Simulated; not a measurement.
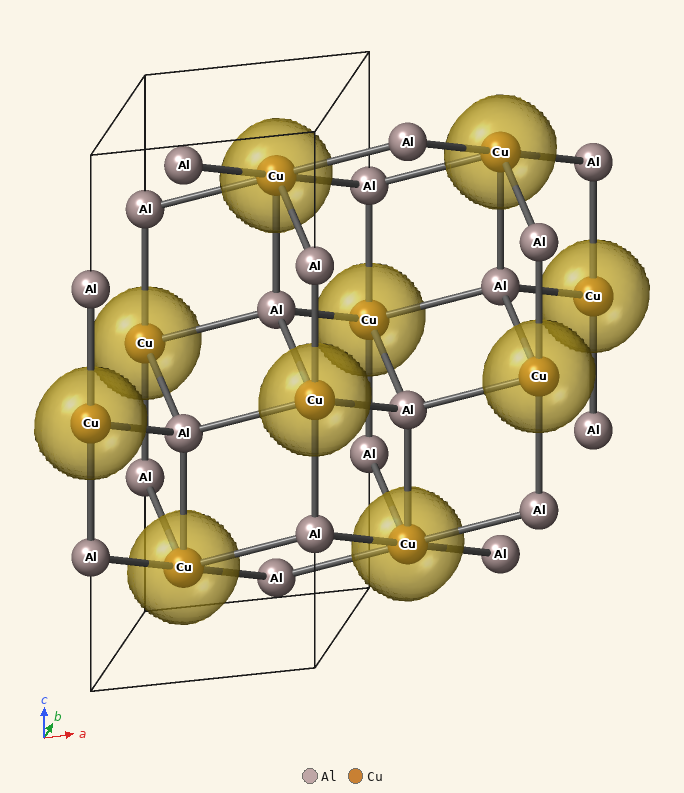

Figure. Al$_{2}$Cu. Isosurface of the valence charge density (pseudo) at 0.5 e/Å³ (yellow), seen at an oblique angle. Sticks mark near contacts.

Space group Fm-3m (the run itself found I4/mmm); a cell that goes back to a database of computed crystals (as listed there, or changed since), not necessarily the ambient phase; computed without spin polarisation; PAW files of the earlier set (soft_1).

Level of theory: DFT LDA, scalar-relativistic, plane waves, PAW.

In a PAW calculation such maps are meaningful between the atoms, not at the nuclei.

Input file:

```
crystal:
  lattice:
    - [-2.0046693342, 2.0046693342, -2.8351068707]
    - [-4.0093386685, 0.0, 0.0]
    - [0.0, 8.0186773369, 5.6702137414]
  atoms:
    - { symbol: Al, position: [0.0, 0.0, 0.25] }
    - { symbol: Al, position: [0.6666666667, 0.6666666667, 0.5833333333] }
    - { symbol: Al, position: [0.3333333333, 0.3333333333, 0.9166666667] }
    - { symbol: Al, position: [0.6666666667, 0.6666666667, 0.0833333333] }
    - { symbol: Al, position: [0.3333333333, 0.3333333333, 0.4166666667] }
    - { symbol: Al, position: [0.0, 0.0, 0.75] }
    - { symbol: Cu, position: [0.3333333333, 0.3333333333, 0.1666666667] }
    - { symbol: Cu, position: [0.0, 0.0, 0.5] }
    - { symbol: Cu, position: [0.6666666667, 0.6666666667, 0.8333333333] }
basis:
  ecutwfc: 520.0
kpoints:
  mp_grid: { grid: [11, 11, 4] }
hamiltonian:
  xc: lda
  pseudopotentials: { kind: paw, paw: { folder: soft_1 } }
scf:
  occupations: { method: gaussian, width: 0.15 }
output:
  forces: true
  stress: true
  eigenvalues: true
  write_density: true
  write_potential: true
  elf: true
  volumetric_format: npy
```

Command:

```sh
dft run input.yaml --threads 4 --pin off --max-ram 8192MiB --backend cpu --events-out ev --progress --plain --runs-dir out
```

How is the density connected at this value?

Answer. At this value the density breaks into separate islands; it holds about 70 % of the electrons treated as valence (semicore included). It bridges none of the near contacts. It is pinched off along the sampled Al–Cu (2.46 Å) contacts. On the grid the lowest density along these lines, outside the cores, is 0.29 e/Å³ (Al–Cu, 2.46 Å).

Does the calculation give a band gap?

Answer. It is gapless in this calculation (a metal or semimetal).

Run time: the LDA single point behind this (9 atoms in its input) needed 28 s of wall time on 4 threads of Arm Neoverse V1, with a peak memory of 1 GiB. The host was shared, and the program was a development build.
